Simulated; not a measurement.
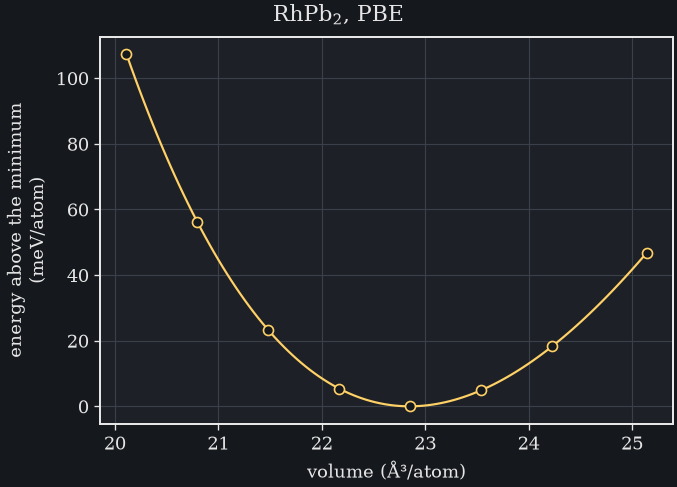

The plot gives the computed energy above the minimum against volume for RhPb₂, space group I4/mcm (No. 140).

The given structure:
```
CELL_PARAMETERS angstrom
-3.40365 3.40365 2.95922
3.40365 -3.40365 2.95922
3.40365 3.40365 -2.95922
ATOMIC_POSITIONS crystal
Rh 0.25000 0.25000 0.00000
Rh 0.75000 0.75000 0.00000
Pb 0.66570 0.16570 0.83140
Pb 0.16570 0.33430 0.50000
Pb 0.33430 0.83430 0.16860
Pb 0.83430 0.66570 0.50000
```

Calculation: third-order Birch-Murnaghan fit to density functional energies at scaled volumes of the given relaxed cell, shape and atoms relaxed at each volume (as far as symmetry leaves them free); energies count from the fitted minimum; plane waves with PAW datasets, Γ-centred k mesh. Level: PBE, no spin polarisation.

- wave cutoff: 420 eV
- k mesh: 8×8×8
- occupations: Gaussian
- smearing width: 0.1 eV

This calculation gives: equilibrium volume 22.85 Å³/atom and bulk modulus 79.9 GPa.

Now the level changes from PBE to r2SCAN. The second calculation uses wave cutoff 500.0 eV. How do these quantities change?

The equilibrium volume falls from 22.85 to 22.16 Å³/atom (−3.0 %) and the bulk modulus rises from 79.9 to 90.9 GPa (+14 %).

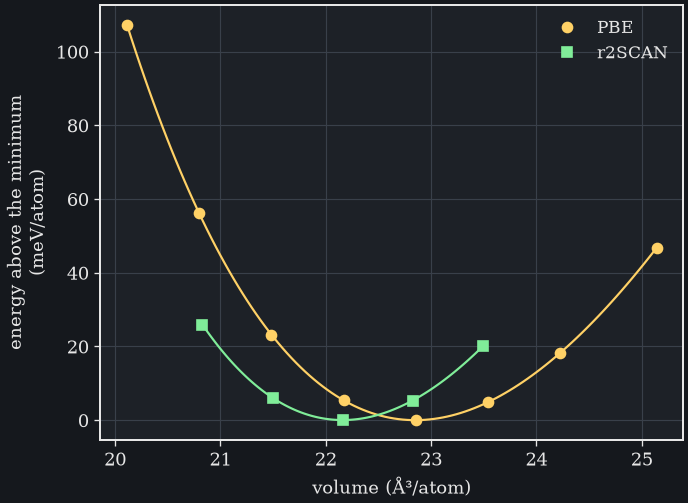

The two results together.

V0 and the bulk modulus come from third-order Birch–Murnaghan fits.

Wall-clock times with 6 atoms in the input, where recorded: PBE fixed-volume relaxation (7 runs), 1.8 to 2.1 min each; PBE cell relaxation, 3 min; r2SCAN fixed-volume relaxation (4 runs), 3.7 to 3.9 min each; r2SCAN cell relaxation, 6 min. They ran on one thread of Arm Neoverse V1. Each time covers all that its run computed. The hosts were shared with other jobs. The program was a development build.
